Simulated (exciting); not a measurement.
```
CELL_PARAMETERS angstrom
4.43246 0.00000 0.00000
0.00000 4.43246 0.00000
0.00000 0.00000 4.43246
ATOMIC_POSITIONS crystal
Se 0.00000 0.00000 0.00000
Ga 0.50000 0.50000 0.00000
Ga 0.50000 0.00000 0.50000
Ga 0.00000 0.50000 0.50000
```

Space group Pm-3m; a cell that goes back to a database of computed crystals (as listed there, or changed since), not necessarily the ambient phase.

Level of theory: exciting, Kohn-Sham DFT of a periodic cell, PBEsol, all-electron LAPW+lo, shipped species files.

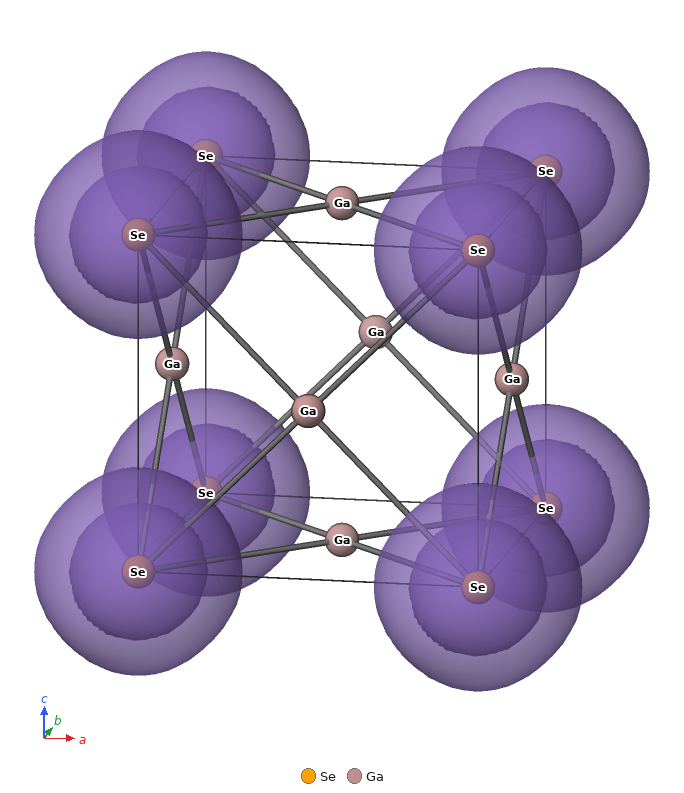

Ga3Se. Isosurface of the ELF at 0.55 (purple), seen slightly off an axis. Only the valence region is drawn (cores and ρ < 0.01 e/Å³ removed). Sticks mark near contacts.

Q: What do the ELF domains correspond to?

A: At this value the surface marks out one region wrapped around Se (its valence shell), counted in one cell of 4 atoms. Any copies at cell faces, edges or corners count once. Profiles from the grid: Ga–Se (3.13 Å): the ELF peaks at about 0.70 in the valence shell of Se, 1.1 Å from its nucleus, and is about 0.30 at the midpoint.

The PBEsol single point behind this (4 atoms in its input) took 14 min of wall time on one thread of Intel Xeon at 2.5 GHz (Skylake/Cascade Lake). Launch command: `OMP_NUM_THREADS=1 exciting_smp`. The host was shared with other jobs, which can slow a run.
